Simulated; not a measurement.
Run report: Li3TaO4, band-structure calculation

The run: band-structure calculation of Li3TaO4 (I4/mmm, 8 atoms in the cell). Method and program: DFT r2SCAN, scalar-relativistic, plane waves, PAW, no spin polarisation.

The structure derives from a Materials Project entry. Figures and captions count atoms from 1; the log counts them from 0 in places.

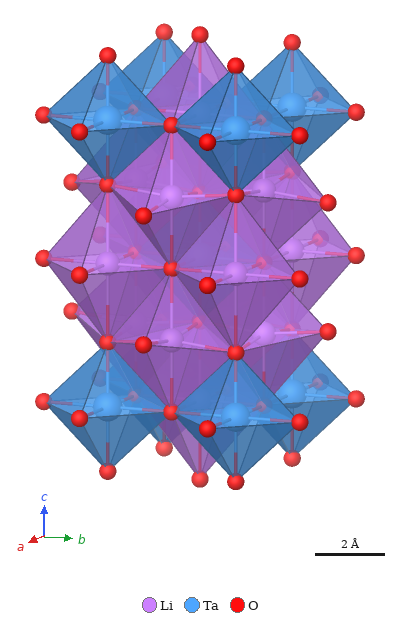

**Figure 1.** The structure (polyhedral view of the cell 2 times as large as that of the calculation, set on its symmetry axes, seen slightly off an axis; polyhedra are completed across the faces of the cell).

### Key numbers

```json
{"quantity": "outcome", "value": "converged"}
{"quantity": "space group (tolerance 0.01 Å)", "value": "I4/mmm (139)"}
{"quantity": "electrons treated", "value": "46"}
{"quantity": "free energy", "value": "−12844.8590 eV"}
{"quantity": "Fermi energy", "value": "8.395 eV"}
{"quantity": "gap on the k-point mesh", "value": "2.09 eV"}
{"quantity": "gap on the band path", "value": "2.09 eV"}
{"quantity": "pressure", "value": "0.03 GPa"}
{"quantity": "largest force (length of the vector)", "value": "under 0.001 eV/Å"}
{"quantity": "hardware", "value": "2 threads of AMD EPYC (Zen 3), 189 GiB of memory available, shared host"}
{"quantity": "wall time", "value": "2 min (CPU time 3.9 min)"}
{"quantity": "peak memory", "value": "1.1 GiB"}
```

Spin–orbit coupling is left out, which matters for Ta.

### Input
```yaml
crystal:
  lattice:
    - [-2.0440878288, 2.0440878288, 4.2608224891]
    - [2.0440878288, -2.0440878288, 4.2608224891]
    - [2.0440878288, 2.0440878288, -4.2608224891]
  atoms:
    - { symbol: Li, position: [0.5, 0.5, 0.0] }
    - { symbol: Li, position: [0.25, 0.75, 0.5] }
    - { symbol: Li, position: [0.75, 0.25, 0.5] }
    - { symbol: Ta, position: [0.0, 0.0, 0.0] }
    - { symbol: O, position: [0.0, 0.5, 0.5] }
    - { symbol: O, position: [0.7750183256, 0.7750183256, 0.0] }
    - { symbol: O, position: [0.5, 0.0, 0.5] }
    - { symbol: O, position: [0.2249816744, 0.2249816744, 0.0] }
basis:
  ecutwfc: 500
kpoints:
  mp_grid: { grid: [10, 10, 10] }
  band_path:
    path:
      - [[0.0, 0.0, 0.0], [0.0, 0.0, 0.5], [0.25, 0.25, 0.25], [0.0, 0.5, 0.0], [0.0, 0.0, 0.0], [0.5, 0.5, -0.5], [0.30753766, 0.69246234, -0.30753766]]
      - [[-0.30753766, 0.30753766, 0.30753766], [0.0, 0.0, 0.0]]
      - [[0.0, 0.0, 0.5], [-0.11507533, 0.11507533, 0.5]]
      - [[0.5, 0.5, -0.11507533], [0.5, 0.5, -0.5]]
    npoints: 14
hamiltonian:
  xc: r2scan
scf:
  occupations: { method: gaussian, width: 0.02 }
  n_extra_bands: 20
output:
  forces: true
  stress: true
  eigenvalues: true
  populations: true
  dos: { projected: true, de: 0.02, nscf_kmesh: { grid: [15, 15, 15] } }
  bader: true
  write_density: true
  write_potential: true
  elf: true
  volumetric_format: npy
```

Run as:
```bash
dft run input.yaml --threads 2 --pin off --max-ram 5120MiB --backend cpu --events-out ev --progress --plain --runs-dir out
```

### What the program printed
```
scf.n_extra_bands = 20 over 23 filled bands (N_el = 46.0): the run solves 43 bands
Engine: dft, x86_64-unknown-linux-gnu
Pseudopotentials: kind: paw
Pseudopotential: Li, paw, valence charge 3, recommended cutoff 500 eV (meta_gga), Li.paw
Pseudopotential: Ta, paw, valence charge 13, recommended cutoff 500 eV (meta_gga), Ta.paw
Pseudopotential: O, paw, valence charge 6, recommended cutoff 500 eV (meta_gga), O.paw
Functional definition: r2SCAN
  parameter k0 = 0.174
  parameter k1 = 0.065
  parameter a1 = 4.9479
  exchange = r2scan_x(k0 = k0, k1 = k1, a1 = a1)
  correlation = r2scan_c
Crystal: 8 atoms, lattice volume = 71.212 Å³
Basis set: ecut = 500 eV, 1815 PW (Γ), exchange–correlation on 160×160×160 points (64 copies of the dense FFT grid, shifted against one another)
Bands: 43, of which v1, the nominal top of the filled ones, is band 23 counted from 1 (22 counted from 0)
Symmetry: 16 space group operations
Space group: I4/mmm (ITA 139), of the structure as read, at distance tolerance 4.1e-5 Å
k-points: 102 of 1000
Non-local potential: Li, projectors of the file, l = 0: 3, l = 1: 2, l = 2: 1
Non-local potential: Ta, projectors of the file, l = 0: 3, l = 1: 2, l = 2: 2, l = 3: 1
Non-local potential: O, projectors of the file, l = 0: 2, l = 1: 2, l = 2: 1
PAW form: soft (Blöchl's): semilocal exchange-correlation on the pseudo side does not see the compensation charge
PAW frozen core: Ta, regenerated for the run's functional (the file was generated under x = pbe(κ = 0.804, μ = 0.2195149727645171), c = pbe(β = 0.06672455060314922))
PAW frozen core: O, regenerated for the run's functional (the file was generated under x = pbe(κ = 0.804, μ = 0.2195149727645171), c = pbe(β = 0.06672455060314922))
PAW one-centre angular grid: Li, 302 points (default); XC on 327 of its mesh's 2665 points in the sphere
PAW one-centre angular grid: Ta, 590 points (default); XC on 160 Gauss nodes
PAW one-centre angular grid: O, 302 points (default); XC on 160 Gauss nodes
Initial density: superposition of atomic densities (neutral atoms: chi_scale 0, normalization atom), corrected by the library's trained network
Initial wavefunctions: pseudopotential atomic-orbital guess
Functional: x = r2scan, c = r2scan; τ floored in thin density (d = 2e-4 eV/Å³)
SCF iter   1: F=—  HF=-12844.702848 eV  |F-HF|=—  |Δ(HF+E_count)|=         —  Δρ=1.12e-2  dr2=1.27e-1  dr2_τ=3.40e-1  ethr=1.77e-3  ⟨swp⟩=6.0  Hψ=20863  notcnv=0  defer=208
preconditioner: auto → none  [insulator: Δε(μ)=2.433 eV  Ē_g=19.896 eV  σ=0.020 eV  W_gap=1.00  n_scr=14 (ndim 8)  ℏωp=24.9 eV  f_vac=0.000  D(μ)=0.00/eV (n_scr^D=0)  ε∞_Penn≈2.6]
SCF iter   2: F=—  HF=-12844.870582 eV  |F-HF|=—  |Δ(HF+E_count)|=   1.68e-1  Δρ=1.01e-2  dr2=5.42e-2  dr2_τ=1.48e-2  ethr=2.75e-4  ⟨swp⟩=2.8  Hψ=7663  notcnv=0  defer=1438
SCF iter   3: F=—  HF=-12844.859094 eV  |F-HF|=—  |Δ(HF+E_count)|=   1.15e-2  Δρ=3.30e-3  dr2=4.37e-3  dr2_τ=4.79e-4  ethr=1.18e-4  ⟨swp⟩=2.3  Hψ=4824  notcnv=0  defer=1438
SCF iter   4: F=—  HF=-12844.859271 eV  |F-HF|=—  |Δ(HF+E_count)|=   1.77e-4  Δρ=1.58e-3  dr2=1.36e-3  dr2_τ=2.09e-4  ethr=9.51e-6  ⟨swp⟩=2.0  Hψ=4788  notcnv=0  defer=1438
SCF iter   5: F=—  HF=-12844.859020 eV  |F-HF|=—  |Δ(HF+E_count)|=   2.51e-4  Δρ=3.82e-4  dr2=1.07e-4  dr2_τ=9.20e-6  ethr=2.95e-6  ⟨swp⟩=2.1  Hψ=4443  notcnv=0  defer=1438
SCF iter   6: F=—  HF=-12844.858997 eV  |F-HF|=—  |Δ(HF+E_count)|=   2.32e-5  Δρ=9.48e-5  dr2=2.30e-6  dr2_τ=5.03e-7  ethr=2.34e-7  ⟨swp⟩=2.1  Hψ=4145  notcnv=0  defer=1438
SCF iter   7: F=—  HF=-12844.859000 eV  |F-HF|=—  |Δ(HF+E_count)|=   3.33e-6  Δρ=2.82e-5  dr2=5.66e-7  dr2_τ=4.22e-8  ethr=5.00e-9  ⟨swp⟩=2.0  Hψ=5093  notcnv=0  defer=1438
SCF iter   8: F=-12844.859000 eV  HF=-12844.859000 eV  |F-HF|=2.75e-8  |Δ(HF+E_count)|=   4.83e-8  Δρ=7.30e-6  dr2=4.11e-8  dr2_τ=1.22e-9  ethr=2.17e-10  ⟨swp⟩=12.0  Hψ=31460  notcnv=0
SCF 1 converged in 8 iterations: F = -12844.859000 eV  dr2 = 4.11e-8
  greatest PAW one-centre occupation: 0.999 electrons in one spin orbital (limit 2), on the Li atom at site 2 (counted from 0), in its partial waves of l = 0
NSCF: frozen V_eff on 130 k-points
NSCF: frozen V_eff on 288 k-points
SCF converged after 8 iterations
Free energy (F): -12844.859000 eV
Harris-Foulkes:  -12844.859000 eV  (|F-HF|=2.75e-8)
Internal energy: -12844.859000 eV  (E = F + TS)
E sigma→0 (E₀):  -12844.859000 eV
Fermi energy:    8.394911 eV
--- Per-component energies (eV) ---
  E_band       = -480.357665
  E_kinetic    = 1143.089024
  E_local      = -2408.123920  (includes V_loc(G=0)·N_el)
  E_nonlocal   = 104.265000
  E_hartree    = 825.607173
  E_xc         = -533.587334
  E_vxc        = -695.503640  (∫ρ·V_xc dr)
  E_paw        = -9129.027867  (= ΣΔE_a)
  E_vpaw       = -316.826444  (= ΣTr[D̂ρ^β])
  E_aug_tail   = 0.003831  (compensation charges beyond the density's cutoff)
  E_vtau       = 41.526688  (kinetic-family band-sum trace: ∫τ·v_τ [+ j·A + Jᵃ·Aᵃ] dr)
  E_ewald      = -2846.200864
  E_core_change = -0.884044  (= ΣΔE_core)
  E_smearing   = -0.000000  (= −TS)
  E_closure    = -0.000000  (closes the sum)
  Σ components = -12844.859000   (vs F -12844.859000, Δ=0.00e0)
--- Forces (eV/Å), atoms counted from 1 ---
  atom   1  Li     0.00000000     0.00000000     0.00000000
  atom   2  Li     0.00000000     0.00000000     0.00000000
  atom   3  Li     0.00000000    -0.00000000     0.00000000
  atom   4  Ta    -0.00000000    -0.00000000     0.00000000
  atom   5  O      0.00000000     0.00000000    -0.00000000
  atom   6  O      0.00000000     0.00000000    -0.00027389
  atom   7  O      0.00000000     0.00000000     0.00000000
  atom   8  O     -0.00000000    -0.00000000     0.00027389
  max |Σ_I F_I| component: 1.73e-18 eV/Å
--- Stress (GPa, compression-positive) ---
        0.034844       0.000000       0.000000
        0.000000       0.034844      -0.000000
        0.000000       0.000000       0.013428
  P = ⅓ Tr σ = 0.0277 GPa (0.277 kbar)
--- Band table (eV; the first three rows and the last of 102) ---
  k-point 0: bands = ["-62.0214", "-37.4465", "-36.4174", "-36.3872", "-27.9600", "-27.9600", "-27.7924", "-11.7540", "-11.2445", "-10.0428", "-8.5746", "3.4819", "3.7821", "3.7821", "3.9795", "3.9795", "4.3326", "5.2698", "5.2725", "5.2725", "7.1780", "7.1780", "7.2662", "9.4382", "12.0479", "12.0479", "13.5241", "14.8252", "16.6112", "19.9744", "21.2274", "21.2274", "22.0184", "22.0184", "22.4217", "22.5352", "24.2926", "24.3630", "25.4547", "25.5646", "27.8414", "27.8414", "28.2041"]
  k-point 1: bands = ["-62.0213", "-37.4464", "-36.4159", "-36.3885", "-27.9676", "-27.9673", "-27.7921", "-11.6581", "-11.1852", "-10.0277", "-8.6153", "3.3189", "3.5220", "3.7216", "3.7285", "4.2669", "4.3916", "4.8744", "5.0837", "5.5290", "6.9454", "7.1629", "7.1967", "9.9119", "12.1568", "12.1754", "14.1044", "15.2063", "16.8513", "19.8911", "20.3830", "21.2204", "21.3794", "22.1207", "22.4654", "23.2314", "23.9704", "24.3655", "25.5167", "26.0337", "27.5775", "27.7260", "28.2288"]
  k-point 2: bands = ["-62.0211", "-37.4461", "-36.4120", "-36.3920", "-27.9872", "-27.9863", "-27.7912", "-11.3935", "-11.0250", "-9.9907", "-8.7189", "2.9521", "3.2149", "3.2310", "3.2857", "3.6066", "4.4931", "5.0502", "5.1821", "5.9911", "6.4035", "7.0112", "7.1834", "10.9492", "12.4533", "12.5138", "15.4772", "16.0409", "17.4991", "19.1859", "19.1930", "20.3660", "21.8168", "22.0661", "22.4143", "23.6841", "23.7822", "24.3575", "25.7011", "26.1274", "26.6639", "26.8578", "27.9471"]
  k-point 101: bands = ["-62.0213", "-37.4462", "-36.4179", "-36.3876", "-27.9604", "-27.9604", "-27.7943", "-11.6898", "-11.2210", "-9.5800", "-9.2197", "3.2839", "3.2839", "3.8291", "4.5063", "5.0890", "5.3539", "5.3539", "5.6663", "5.6663", "5.7818", "5.7818", "6.8778", "9.4982", "11.7183", "11.7183", "13.5204", "14.4546", "18.2782", "19.4666", "21.8583", "21.8583", "22.4909", "22.5099", "22.8802", "23.4068", "23.4068", "24.2321", "24.4085", "25.4414", "26.7347", "26.7347", "28.5692"]
--- Löwdin populations: 8 sites ---
  site symbol       q [e]
     0     Li      2.2517
     1     Li      2.2553
     2     Li      2.2553
     3     Ta     11.3084
     4      O      6.8750
     5      O      6.9377
     6      O      6.8750
     7      O      6.9377
  spilling = 0.006606 (of n_electrons = 46.000000)
--- Bader charges: 8 sites ---
  site symbol  charge [e]  shift [e]
     0     Li      0.8981     0.0008
     1     Li      0.8955     0.0008
     2     Li      0.8955     0.0008
     3     Ta      2.9699     0.0063
     4      O     -1.4240     0.0019
     5      O     -1.4055     0.0024
     6      O     -1.4240     0.0019
     7      O     -1.4055     0.0024
  estimated error of the sums over rays = 4.8e-4 e
```

### File bader_charges.tsv
```
# site	symbol	x_ang	y_ang	z_ang	partial_charge_e	electrons	volume_ang3	relative_density_drop	shared_charge_e	partial_wave_shift_e
# quadrature_error_electrons = 4.8e-4
0	Li	0.0000	0.0000	4.2608	0.89809	2.10191	2.89	-	0.89809	0.00075
1	Li	2.0441	0.0000	2.1304	0.89554	2.10446	2.74	-	0.89554	0.00081
2	Li	0.0000	2.0441	2.1304	0.89555	2.10445	2.74	-	0.89555	0.00081
3	Ta	0.0000	0.0000	0.0000	2.96986	70.03014	8.99	-	2.96986	0.00632
4	O	2.0441	0.0000	0.0000	-1.42402	9.42402	12.92	-	-1.42402	0.00195
5	O	0.0000	0.0000	6.6044	-1.40550	9.40550	14.01	-	-1.40550	0.00240
6	O	0.0000	2.0441	0.0000	-1.42402	9.42402	12.92	-	-1.42402	0.00195
7	O	0.0000	0.0000	1.9172	-1.40550	9.40550	14.01	-	-1.40550	0.00240
```

### File populations.tsv
```
# site	symbol	l	j	q
# orbitals = lowdin
# n_electrons = 46.000000
# spilling = 0.006606
0	Li	0_1S	-	1.947970
0	Li	0_2S	-	0.303712
1	Li	0_1S	-	1.947311
1	Li	0_2S	-	0.307975
2	Li	0_1S	-	1.947311
2	Li	0_2S	-	0.307975
3	Ta	0_5S	-	1.929442
3	Ta	0_6S	-	0.456846
3	Ta	1_5P	-	5.980733
3	Ta	2_5D	-	2.941353
4	O	0_2S	-	1.728240
4	O	1_2P	-	5.146795
5	O	0_2S	-	1.773480
5	O	1_2P	-	5.164234
6	O	0_2S	-	1.728240
6	O	1_2P	-	5.146795
7	O	0_2S	-	1.773480
7	O	1_2P	-	5.164234
```

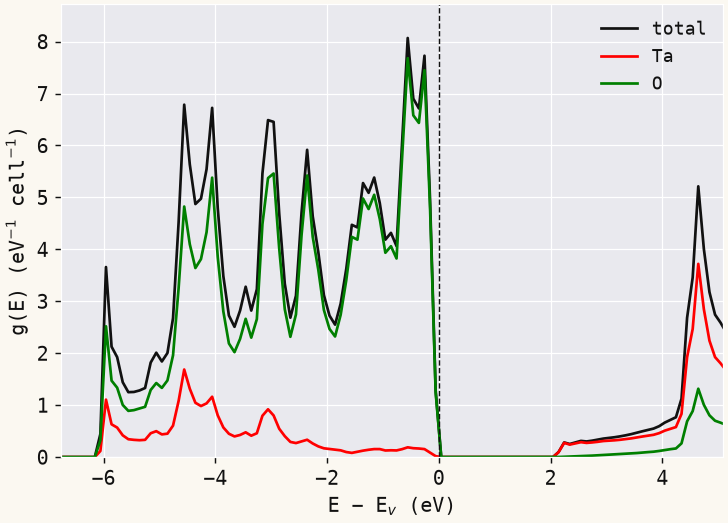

**Figure 2.** Density of states (projected on Löwdin-orthogonalised atomic shells), with energies from the valence-band top. There is a gap of 2.09 eV on the k-point mesh.

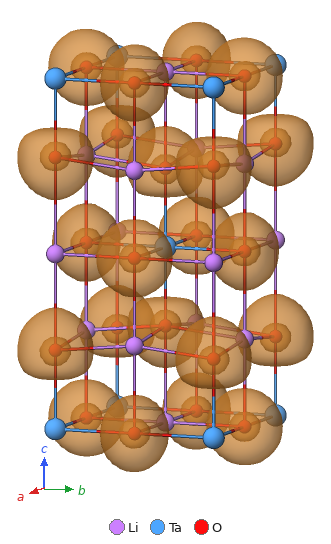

**Figure 3.** Isosurface of the ELF at 0.7 (orange), seen slightly off an axis. Only the valence region is drawn (cores and ρ < 0.01 e/Å³ removed). Sticks mark near contacts. The outline is the cell set on symmetry axes. Along the contacts the grid gives the following. Ta–O (1.92 Å): the ELF peaks at about 0.80 in the valence shell of O, 0.6 Å from its nucleus, and drops to about 0.25 between the two atoms. Li–O (2.04 Å): the ELF is about 0.55 at the midpoint. Core electrons are frozen (PAW), so the fields are smoothed inside the atomic spheres.

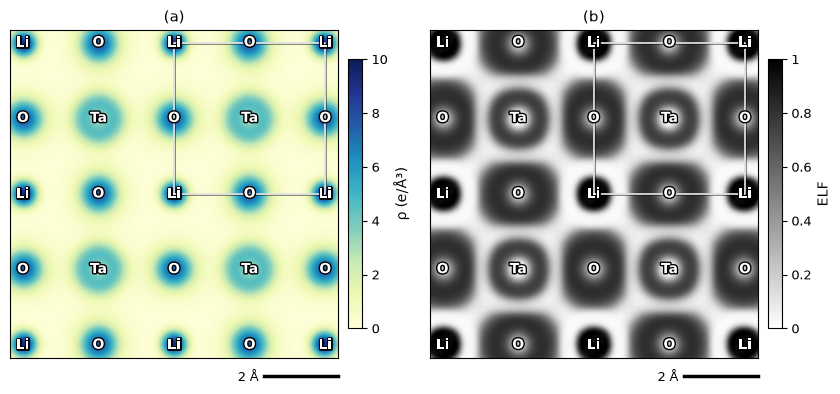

**Figure 4.** (a) valence pseudo-density; (b) ELF on the (001) plane of the conventional cell. The section cuts through Li, Ta and O sites. Li–O (2.04 Å): ρ is about 0.3 e/Å³ halfway; the ELF is about 0.55 at the midpoint. Ta–O (2.04 Å): ρ is about 0.75 e/Å³ halfway; the ELF peaks at about 0.80 in the valence shell of O, 0.6 Å from its nucleus, and drops to about 0.20 between the two atoms. Away from the nuclei the density in this plane falls to 0.09 e/Å³ at its lowest. The strong features right at Li and Ta lie inside the PAW spheres (semicore, d or f shells) and say nothing about bonding.

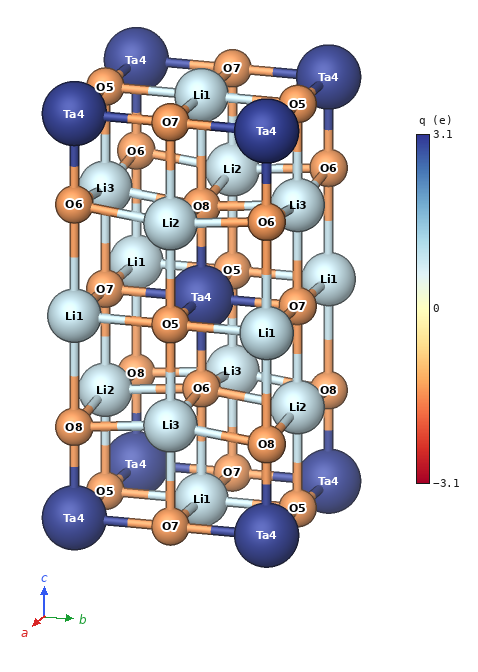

**Figure 5.** Bader charges, as the colour of each atom (ball-and-stick view of the cell 2 times as large as that of the calculation, set on its symmetry axes, seen slightly off an axis; atoms are numbered from 1 in the order of the input). By element: Li +0.90, Ta +2.97 and O −1.42 to −1.41 e.
